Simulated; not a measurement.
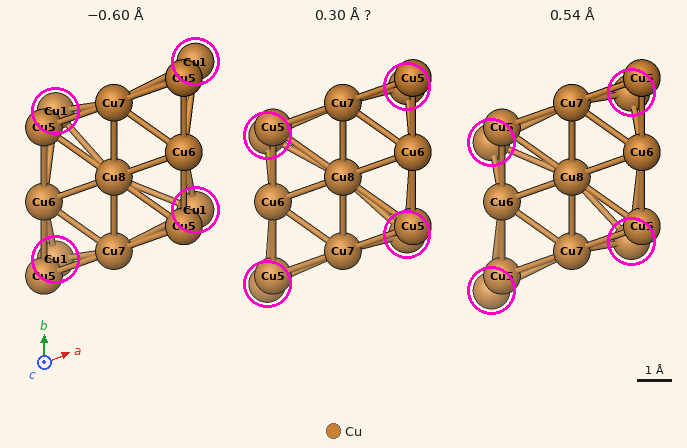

Crystalline Cu (Fm-3m): a Cu atom (one in each cell of 8 atoms) is moved towards the nearest copy of atom 8 (Cu) at 3.615 Å, all else fixed. Style: ball-and-stick. Shown: the cell of the calculation, along the c axis. The ringed atoms are those of the scanned coordinate.

Level of theory: DFT PBEsol, scalar-relativistic, plane waves, PAW. Set-up: plane-wave cutoff 420 eV; k-point mesh 12 × 12 × 12; occupations gaussian; smearing width 0.15 eV; no spin polarisation. Energies (free energies at the smearing named) are counted from the cell as listed in its source, which wasn't relaxed.

| displacement (Å) | E − E(ref) (meV/cell) |
| --- | --- |
| −0.60 | 1314 |
| −0.36 | 437 |
| −0.12 | 46 |
| 0.00 | 0 |
| 0.18 | 105 |
| 0.24 | 189 |
| 0.30 | ? |
| 0.42 | 606 |
| 0.48 | 807 |
| 0.54 | 1042 |

Estimate the missing energy from the other rows, and compare with the calculation.

A straight line between the two neighbours gives 328 meV/cell. A cubic through the four nearest rows (0.18, 0.24, 0.42, 0.48) gives, with Lagrange weights, (−0.3000)(105) + (1.0000)(189) + (0.5000)(606) + (−0.2000)(807) = 299 meV/cell. The calculation gives 299 meV/cell, so the cubic is right to the digits shown and the straight line 29 meV/cell too high, as the curve bends upwards here.

The whole profile:

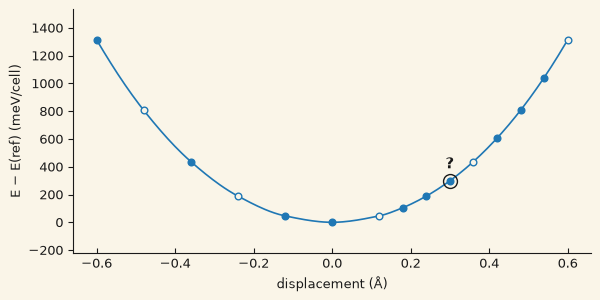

Cost: 10 of the runs behind this (PBEsol single point; inputs of 8 atoms) took 25 to 81 s of wall time each (median 77 s), on 2 threads of Arm Neoverse V2. Launch command: `dft run input.yaml --threads 2 --pin off --max-ram 5120MiB --backend cpu --events-out ev --progress --plain --runs-dir out`. The hosts were shared, so the times are rough. The program was a development build.
